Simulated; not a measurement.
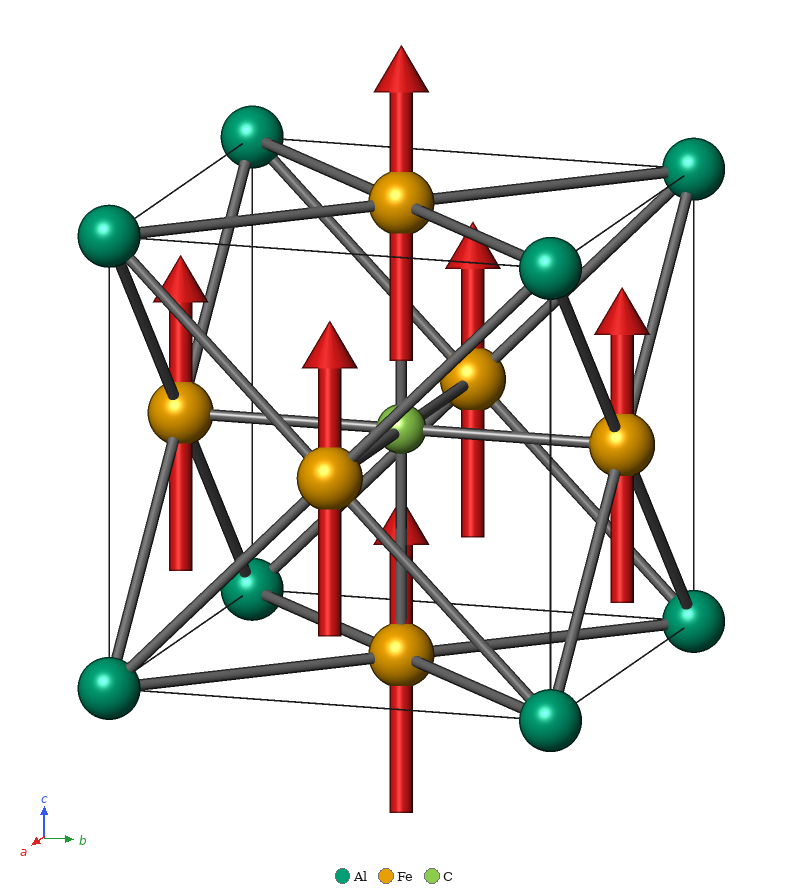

An orthographic ball-and-stick view of the structure, slightly off an axis. The simulation cell is outlined; an atom on or near a face, edge or corner is repeated at each equivalent position. Arrows are the site magnetic moments above 0.25 μB (those induced on non-metal atoms are left out); longer means larger, and red and blue are up and down (without spin-orbit coupling the axis itself is arbitrary).

This is the state reached for AlFe$_{3}$C. Calculation details: DFT PBE, scalar-relativistic, plane waves, PAW; a plane-wave cutoff of 420 eV, 10×10×10 k-mesh, Gaussian smearing of 0.1 eV, collinear spins.

Name the magnetic order and give the moments.

Answer. Ferromagnetic (within this cell). Site moments: 3 Fe +1.0 μB. The net spin moment of the whole cell is 3.1 μB.

It derives from a structure listed in the Materials Project. A relaxation with DFT PBE, scalar-relativistic, plane waves, PAW gave the geometry drawn.

Time and hardware: the PBE cell relaxation behind this (5 atoms in its input) took 54 s of wall time on one thread of Arm Neoverse V1, with a peak memory of 0.44 GiB. The host was shared, and the program was a development build.
